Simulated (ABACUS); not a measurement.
**Geometry relaxation, with input and output: Bi (part 2 of 2)**

The same run, continued: Bi (R-3m, 2 atoms in the cell); Kohn-Sham DFT of a periodic cell, PBE, SG15 ONCV 1.2 PBE, no spin polarisation (ABACUS 3.10.1); cutoff 1360.57 eV, 6×6×6 k-mesh, fermi-dirac of 0.05 eV. The structure derives from an entry of the Crystallography Open Database.

Geometry of the input (Å; fractional positions):
```
2.2675  1.3091  3.9380
-2.2675  1.3091  3.9380
0.0000  -2.6183  3.9380
Bi 0.7660  0.7660  0.7660
Bi 0.2340  0.2340  0.2340
```

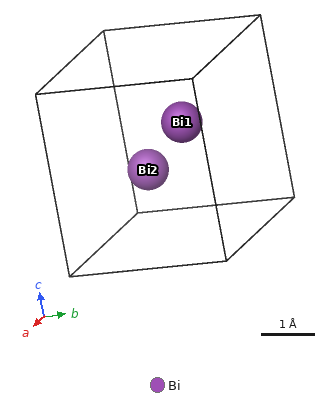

**Figure 1.** The geometry at step 6 of the log (ball-and-stick view of the reduced cell, seen slightly off an axis; atoms are numbered from 1 in the order of the input).

Log, continued:
```
 SETUP SEARCHING RADIUS FOR PROGRAM TO SEARCH ADJACENT ATOMS
                  longest orb rcut (Bohr) = 8
   longest nonlocal projector rcut (Bohr) = 3.76
                     search radius (Bohr) = 23.5
              searching radius is (Bohr)) = 23.5
         searching radius unit is (Bohr)) = 1.89
                         PeriodicBoundary = 1
                        Radius(unit:lat0) = 12.4
                                   glayer = [ 5, 5, 5 ]
                             glayer_minus = [ 4, 4, 4 ]

Find the coordinate range of the input atom(unit:lat0).
                                  min_tau = [ -18.4, -21.3, -46.1 ]
                                  max_tau = [ 18.4, 21.3, 58.3 ]
                                BoxNumber = [ 9, 9, 9 ]

 SETUP EXTENDED REAL SPACE GRID FOR GRID INTEGRATION
                          real space grid = [ 60, 60, 60 ]
                 big cell numbers in grid = [ 20, 20, 20 ]
             meshcell numbers in big cell = [ 3, 3, 3 ]
                        extended fft grid = [ 23, 23, 23 ]
                dimension of extened grid = [ 67, 67, 67 ]
                            UnitCellTotal = 125
              Atom number in sub-FFT-grid = 2
    Local orbitals number in sub-FFT-grid = 36
                                ParaV.nnr = 19440
                                 init_chg = atomic

 LCAO ALGORITHM --------------- ION=   1  ELEC=   1--------------------------------

 Density error is 0.0189004426969
----------------------------------------------------------
     Energy           Rydberg                 eV
----------------------------------------------------------
 E_KohnSham     -271.8050237262      -3698.0970677014
 E_Harris       -272.8661044910      -3712.5338121414
 E_Fermi        0.6967144387         9.4792862446
----------------------------------------------------------

 LCAO ALGORITHM --------------- ION=   1  ELEC=   2--------------------------------

 Density error is 0.00542063712393
----------------------------------------------------------
     Energy           Rydberg                 eV
----------------------------------------------------------
 E_KohnSham     -271.8062173842      -3698.1133082521
 E_Harris       -271.8867449554      -3699.2089420660
 E_Fermi        0.6902072363         9.3907512142
----------------------------------------------------------

 LCAO ALGORITHM --------------- ION=   1  ELEC=   3--------------------------------

 Density error is 0.00125156424967
----------------------------------------------------------
     Energy           Rydberg                 eV
----------------------------------------------------------
 E_KohnSham     -271.8062479493      -3698.1137241115
 E_Harris       -271.7901311780      -3697.8944441879
 E_Fermi        0.6898008176         9.3852216043
----------------------------------------------------------

 LCAO ALGORITHM --------------- ION=   1  ELEC=   4--------------------------------

 Density error is 8.28497220117e-05
----------------------------------------------------------
     Energy           Rydberg                 eV
----------------------------------------------------------
 E_KohnSham     -271.8062485357      -3698.1137320899
 E_Harris       -271.8026792557      -3698.0651695439
 E_Fermi        0.6900165204         9.3881563916
----------------------------------------------------------

 LCAO ALGORITHM --------------- ION=   1  ELEC=   5--------------------------------

 Density error is 3.13435361182e-05
----------------------------------------------------------
     Energy           Rydberg                 eV
----------------------------------------------------------
 E_KohnSham     -271.8062485612      -3698.1137324371
 E_Harris       -271.8054562877      -3698.1029530020
 E_Fermi        0.6900501617         9.3886141055
----------------------------------------------------------

 LCAO ALGORITHM --------------- ION=   1  ELEC=   6--------------------------------

 Density error is 3.7401352781e-06
----------------------------------------------------------
     Energy           Rydberg                 eV
----------------------------------------------------------
 E_KohnSham     -271.8062485623      -3698.1137324518
 E_Harris       -271.8061231570      -3698.1120262256
 E_Fermi        0.6900651825         9.3888184731
----------------------------------------------------------

 LCAO ALGORITHM --------------- ION=   1  ELEC=   7--------------------------------

 Density error is 1.74180801945e-07
----------------------------------------------------------
     Energy           Rydberg                 eV
----------------------------------------------------------
 E_KohnSham     -271.8062485624      -3698.1137324523
 E_Harris       -271.8062492603      -3698.1137419487
 E_Fermi        0.6900676634         9.3888522278
----------------------------------------------------------

 LCAO ALGORITHM --------------- ION=   1  ELEC=   8--------------------------------

 Density error is 3.19176640529e-08
----------------------------------------------------------
     Energy           Rydberg                 eV
----------------------------------------------------------
 E_KohnSham     -271.8062485623      -3698.1137324517
 E_KS(sigma->0) -271.8061211806      -3698.1119993341
 E_Harris       -271.8062484048      -3698.1137303082
 E_band         -16.4425269730       -223.7120563521
 E_one_elec     -103.7584544083      -1411.7061956256
 E_Hartree      64.0585000109        871.5606054810
 E_xc           -31.3811285588       -426.9621580700
 E_Ewald        -200.7249108426      -2731.0025180018
 E_entropy(-TS) -0.0002547635        -0.0034662352
 E_descf        0.0000000000         0.0000000000
 E_exx          0.0000000000         0.0000000000
 E_Fermi        0.6900676535         9.3888520936
----------------------------------------------------------

 charge density convergence is achieved
 final etot is -3698.1137325 eV
 EFERMI = 9.3888520936 eV

 STATE ENERGY(eV) AND OCCUPATIONS    NSPIN == 1
 1/32 kpoint (Cartesian) = 0.0000 0.0000 0.0000 (2129 pws)
       1       -13.4179     0.00925926
       2       -13.4179     0.00925926
       3       -13.2824     0.00925926
       4       -13.2824     0.00925926
       5       -13.2661     0.00925926
       6       -13.1256     0.00925926
       7       -13.1200     0.00925926
       8       -13.1200     0.00925926
       9       -13.0209     0.00925926
      10       -13.0209     0.00925926
      11       -3.27724     0.00925926
      12        1.74979     0.00925926
      13        8.06501     0.00925926
      14        8.43216     0.00925926
      15        8.43216     0.00925926
      16        11.8982    1.48168e-24
      17        12.4049    5.87842e-29
      18        12.4049    5.87842e-29
      19        15.5593    2.34875e-56

 2/32 kpoint (Cartesian) = 0.036185 0.020892 0.013627 (2143 pws)
       1       -13.4028      0.0555556
       2       -13.3962      0.0555556
       3       -13.2760      0.0555556
       4       -13.2698      0.0555556
       5       -13.2554      0.0555556
       6       -13.1370      0.0555556
       7       -13.1305      0.0555556
       8       -13.1254      0.0555556
       9       -13.0439      0.0555556
      10       -13.0367      0.0555556
      11       -3.03767      0.0555556
      12        1.27262      0.0555556
      13        8.14114      0.0555556
      14        8.36364      0.0555556
      15        8.38098      0.0555556
      16        11.2718    2.45484e-18
      17        11.6822    6.68026e-22
      18        11.8675    1.64386e-23
      19        15.4569    1.09250e-54

 3/32 kpoint (Cartesian) = 0.072371 0.041783 0.027254 (2150 pws)
       1       -13.3669      0.0555556
       2       -13.3373      0.0555556
       3       -13.2638      0.0555556
       4       -13.2372      0.0555556
       5       -13.2246      0.0555556
       6       -13.1741      0.0555556
       7       -13.1591      0.0555556
       8       -13.1371      0.0555556
       9       -13.0991      0.0555556
      10       -13.0735      0.0555556
      11       -2.34729      0.0555556
      12       0.140745      0.0555556
      13        8.08043      0.0555556
      14        8.32811      0.0555556
      15        8.69089      0.0555555
      16        9.96863    5.11509e-07
      17        10.6850    3.06789e-13
      18        10.9715    9.96359e-16
      19        16.6102    1.04982e-64

 4/32 kpoint (Cartesian) = 0.10856 0.062675 0.040880 (2157 pws)
       1       -13.3444      0.0277778
       2       -13.2767      0.0277778
       3       -13.2570      0.0277778
       4       -13.2320      0.0277778
       5       -13.2023      0.0277778
       6       -13.1920      0.0277778
       7       -13.1715      0.0277778
       8       -13.1696      0.0277778
       9       -13.1300      0.0277778
      10       -13.0966      0.0277778
      11       -1.53279      0.0277778
      12      -0.880077      0.0277778
      13        8.10499      0.0277778
      14        8.32980      0.0277778
      15        9.18994      0.0272674
      16        9.26463      0.0256400
      17        10.0158    9.94798e-08
      18        10.5750    1.38326e-12
      19        18.2676    2.10634e-79

 5/32 kpoint (Cartesian) = 0.0000 0.041783 0.027254 (2136 pws)
       1       -13.4153      0.0555556
       2       -13.3770      0.0555556
       3       -13.2818      0.0555556
       4       -13.2643      0.0555556
       5       -13.2513      0.0555556
       6       -13.1411      0.0555556
       7       -13.1349      0.0555556
       8       -13.1198      0.0555556
       9       -13.0660      0.0555556
      10       -13.0220      0.0555556
      11       -2.98044      0.0555556
      12        1.21012      0.0555556
      13        7.57988      0.0555556
      14        7.92250      0.0555556
      15        9.17802      0.0547482
      16        10.3099    5.55934e-10
      17        12.3001    2.86836e-27
      18        12.8240    8.08148e-32
      19        15.1809    2.72563e-52

 6/32 kpoint (Cartesian) = 0.036185 0.062675 0.040880 (2133 pws)
       1       -13.3960       0.111111
       2       -13.3323       0.111111
       3       -13.2706       0.111111
       4       -13.2503       0.111111
       5       -13.2252       0.111111
       6       -13.1697       0.111111
       7       -13.1461       0.111111
       8       -13.1302       0.111111
       9       -13.1103       0.111111
      10       -13.0416       0.111111
      11       -2.47307       0.111111
      12       0.469915       0.111111
      13        7.21948       0.111111
      14        7.49533       0.111111
      15        8.31869       0.111111
      16        10.9736    1.90715e-15
      17        12.1070    2.72851e-25
      18        12.3441    2.37952e-27
      19        14.8731    2.57051e-49

[... levels at 26 further k points ...]

 correction force for each atom along direction 1 is 7.15920e-15
 correction force for each atom along direction 2 is -1.07284e-14
 correction force for each atom along direction 3 is -1.05275e-14
------------------------------------------------------------------------------------------
 TOTAL-FORCE (eV/Angstrom)
------------------------------------------------------------------------------------------
                       Bi1         0.0000000000         0.0000000000        -0.0073490467
                       Bi2         0.0000000000         0.0000000000         0.0073490467
------------------------------------------------------------------------------------------

----------------------------------------------------------------
 TOTAL-STRESS (KBAR)
----------------------------------------------------------------
         0.6813605389         0.0000000000         0.0000000000
         0.0000000000         0.6813605389         0.0000000000
         0.0000000000         0.0000000000         0.7736487811
----------------------------------------------------------------
 TOTAL-PRESSURE: 0.712123 KBAR

 --------------------------------------------
 !FINAL_ETOT_IS -3698.1137324516812441 eV
 --------------------------------------------
```

File opt.log:
```
      Step          Energy          fmax
BFGS:    0    -3698.071756        0.677234
BFGS:    1    -3698.090025        0.501355
BFGS:    2    -3698.110589        0.095391
BFGS:    3    -3698.111049        0.089520
BFGS:    4    -3698.111716        0.086391
BFGS:    5    -3698.112561        0.068929
BFGS:    6    -3698.113115        0.058888
BFGS:    7    -3698.113287        0.034145
BFGS:    8    -3698.113372        0.041757
BFGS:    9    -3698.113483        0.046473
BFGS:   10    -3698.113630        0.038761
BFGS:   11    -3698.113732        0.018084
```

File mulliken.txt:
```
 0
CALCULATE THE MULLIkEN ANALYSIS FOR EACH ATOM
 Total charge:	30
Decomposed Mulliken populations
0                             Zeta of Bi              Spin 1
s                                      0              1.9406
s                                      1              0.0163
SUM OVER M+Zeta                                       1.9569

pz                                     0              0.9916
px                                     0              0.9624
py                                     0              0.9587
SUM OVER M                                            2.9127
pz                                     1             -0.0111
px                                     1             -0.0112
py                                     1             -0.0081
SUM OVER M                                           -0.0304
SUM OVER M+Zeta                                       2.8823

dz^2                                   0              1.9996
dxz                                    0              1.9995
dyz                                    0              1.9998
dx^2-y^2                               0              1.9995
dxy                                    0              1.9995
SUM OVER M                                            9.9979
dz^2                                   1              0.0222
dxz                                    1              0.0297
dyz                                    1              0.0460
dx^2-y^2                               1              0.0273
dxy                                    1              0.0376
SUM OVER M                                            0.1628
SUM OVER M+Zeta                                      10.1607

SUM OVER M+Zeta+L                                    15.0000

Total Charge on atom:                 Bi             15.0000


1                             Zeta of Bi              Spin 1
s                                      0              1.9406
s                                      1              0.0163
SUM OVER M+Zeta                                       1.9569

pz                                     0              0.9916
px                                     0              0.9624
py                                     0              0.9587
SUM OVER M                                            2.9127
pz                                     1             -0.0111
px                                     1             -0.0112
py                                     1             -0.0081
SUM OVER M                                           -0.0304
SUM OVER M+Zeta                                       2.8823

dz^2                                   0              1.9996
dxz                                    0              1.9995
dyz                                    0              1.9998
dx^2-y^2                               0              1.9995
dxy                                    0              1.9995
SUM OVER M                                            9.9979
dz^2                                   1              0.0222
dxz                                    1              0.0297
dyz                                    1              0.0460
dx^2-y^2                               1              0.0273
dxy                                    1              0.0376
SUM OVER M                                            0.1628
SUM OVER M+Zeta                                      10.1607

SUM OVER M+Zeta+L                                    15.0000

Total Charge on atom:                 Bi             15.0000
```

Trajectory as extended XYZ (Å, eV, eV/Å), 12 frames, from step=0 to step=11:
```
2
Lattice="2.2675 1.3091 3.9380 -2.2675 1.3091 3.9380 0.0000 -2.6183 3.9380" Properties=species:S:1:pos:R:3:forces:R:3 step=0 energy=-3698.07176 pressure_GPa=3.09
Bi    0.0000    0.0000    9.0495    0.0000   0.0000  -0.2494
Bi    0.0000    0.0000    2.7645    0.0000   0.0000   0.2494
2
Lattice="2.2785 1.3155 3.9569 -2.2785 1.3155 3.9569 0.0000 -2.6310 3.9569" Properties=species:S:1:pos:R:3:forces:R:3 step=1 energy=-3698.09002 pressure_GPa=2.21
Bi    0.0000    0.0000    9.0895    0.0000   0.0000  -0.1469
Bi    0.0000    0.0000    2.7814    0.0000   0.0000   0.1469
2
Lattice="2.3066 1.3317 4.0073 -2.3066 1.3317 4.0073 -0.0000 -2.6634 4.0073" Properties=species:S:1:pos:R:3:forces:R:3 step=2 energy=-3698.11059 pressure_GPa=0.25
Bi    0.0000    0.0000    9.1976    0.0000   0.0000   0.0773
Bi    0.0000    0.0000    2.8244    0.0000   0.0000  -0.0773
2
Lattice="2.3093 1.3333 4.0139 -2.3093 1.3333 4.0139 -0.0000 -2.6665 4.0139" Properties=species:S:1:pos:R:3:forces:R:3 step=3 energy=-3698.11105 pressure_GPa=0.09
Bi    0.0000    0.0000    9.2134    0.0000   0.0000   0.0878
Bi    0.0000    0.0000    2.8283    0.0000   0.0000  -0.0878
2
Lattice="2.3123 1.3350 4.0246 -2.3123 1.3350 4.0246 -0.0000 -2.6700 4.0246" Properties=species:S:1:pos:R:3:forces:R:3 step=4 energy=-3698.11172 pressure_GPa=-0.08
Bi    0.0000    0.0000    9.2412    0.0000   0.0000   0.0845
Bi    0.0000    0.0000    2.8326    0.0000   0.0000  -0.0845
2
Lattice="2.3145 1.3363 4.0393 -2.3145 1.3363 4.0393 0.0000 -2.6726 4.0393" Properties=species:S:1:pos:R:3:forces:R:3 step=5 energy=-3698.11256 pressure_GPa=-0.19
Bi    0.0000    0.0000    9.2818    0.0000   0.0000   0.0550
Bi    0.0000    0.0000    2.8362    0.0000   0.0000  -0.0550
2
Lattice="2.3140 1.3360 4.0505 -2.3140 1.3360 4.0505 0.0000 -2.6720 4.0505" Properties=species:S:1:pos:R:3:forces:R:3 step=6 energy=-3698.11312 pressure_GPa=-0.15
Bi    0.0000    0.0000    9.3145    0.0000   0.0000   0.0091
Bi    0.0000    0.0000    2.8368    0.0000   0.0000  -0.0091
2
Lattice="2.3120 1.3349 4.0532 -2.3120 1.3349 4.0532 0.0000 -2.6697 4.0532" Properties=species:S:1:pos:R:3:forces:R:3 step=7 energy=-3698.11329 pressure_GPa=-0.05
Bi    0.0000    0.0000    9.3234    0.0000   0.0000  -0.0149
Bi    0.0000    0.0000    2.8363    0.0000   0.0000   0.0149
2
Lattice="2.3102 1.3338 4.0542 -2.3102 1.3338 4.0542 0.0000 -2.6676 4.0542" Properties=species:S:1:pos:R:3:forces:R:3 step=8 energy=-3698.11337 pressure_GPa=0.01
Bi    0.0000    0.0000    9.3260    0.0000   0.0000  -0.0221
Bi    0.0000    0.0000    2.8367    0.0000   0.0000   0.0221
2
Lattice="2.3078 1.3324 4.0576 -2.3078 1.3324 4.0576 0.0000 -2.6648 4.0576" Properties=species:S:1:pos:R:3:forces:R:3 step=9 energy=-3698.11348 pressure_GPa=0.07
Bi    0.0000    0.0000    9.3337    0.0000   0.0000  -0.0237
Bi    0.0000    0.0000    2.8392    0.0000   0.0000   0.0237
2
Lattice="2.3048 1.3307 4.0663 -2.3048 1.3307 4.0663 0.0000 -2.6613 4.0663" Properties=species:S:1:pos:R:3:forces:R:3 step=10 energy=-3698.11363 pressure_GPa=0.10
Bi    0.0000    0.0000    9.3531    0.0000   0.0000  -0.0182
Bi    0.0000    0.0000    2.8457    0.0000   0.0000   0.0182
2
Lattice="2.3030 1.3296 4.0769 -2.3030 1.3296 4.0769 0.0000 -2.6592 4.0769" Properties=species:S:1:pos:R:3:forces:R:3 step=11 energy=-3698.11373 pressure_GPa=0.07
Bi    0.0000    0.0000    9.3774    0.0000   0.0000  -0.0073
Bi    0.0000    0.0000    2.8534    0.0000   0.0000   0.0073
```

Results in brief:

- outcome: converged
- space group (tolerance 0.01 Å): R-3m (166)
- electrons treated: 30
- free energy: −3698.1137 eV
- Fermi energy: 9.389 eV
- gap on the k-point mesh: none (metallic)
- pressure: 0.07 GPa
- final volume: 74.90 Å³
- largest force (length of the vector) at the end: 0.007 eV/Å
- final cell: a = 4.868 Å, b = 4.868 Å, c = 4.868 Å, α = 56.47°, β = 56.47°, γ = 56.47°
- hardware: 4 threads of Intel Xeon (Sapphire Rapids), 16 GiB of memory available, shared host

Remarks:

Points of doubt noted for this run: home made orbitals. Spin–orbit coupling is left out, which matters for Bi.
